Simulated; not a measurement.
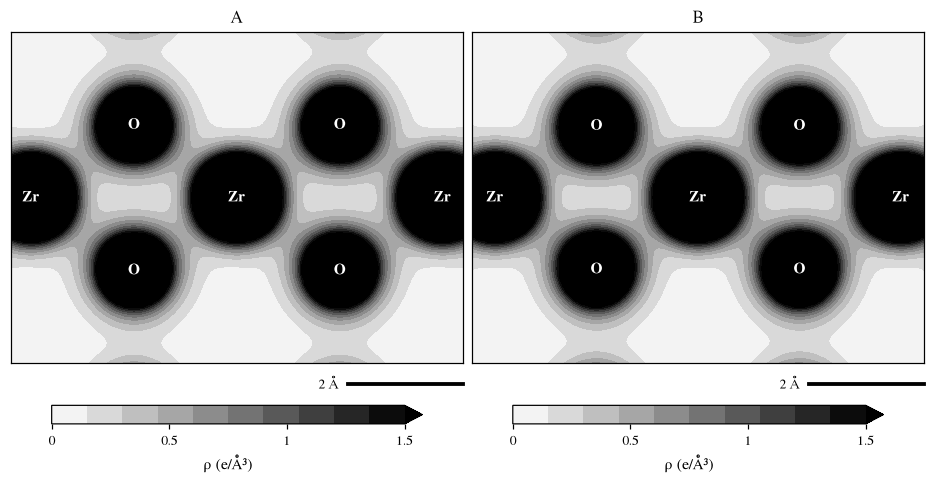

ZrO₂. The valence pseudo-density of two cells that differ in size, on the (11̄0) plane of each (indices in the axes of the calculation cell), at one length scale and on one colour scale; one has 10.3 and the other 10.8 Å³ an atom.

All numbers below come from Kohn-Sham DFT of a periodic cell, r2SCAN, built-in PAW.

In a PAW calculation such maps are meaningful between the atoms, not at the nuclei.

> Which is the denser cell? Describe the effect of the change.

Panel B is the smaller cell, by 4 % in volume. From the larger cell to the smaller, the shortest Zr–O contact goes from 2.19 to 2.16 Å, and the density at its midpoint from 0.54 to 0.58 e/Å³; the pressure goes from 5 to 18 GPa; the Kohn–Sham gap goes from 4.0 eV to 4.1 eV.

Cost: two timed runs behind this (r2SCAN single point; inputs of 3 atoms) needed 2.5 s of wall time each, on one thread of Intel Xeon at 2.3 GHz. The hosts were shared, so the times are rough. The program was a development build.
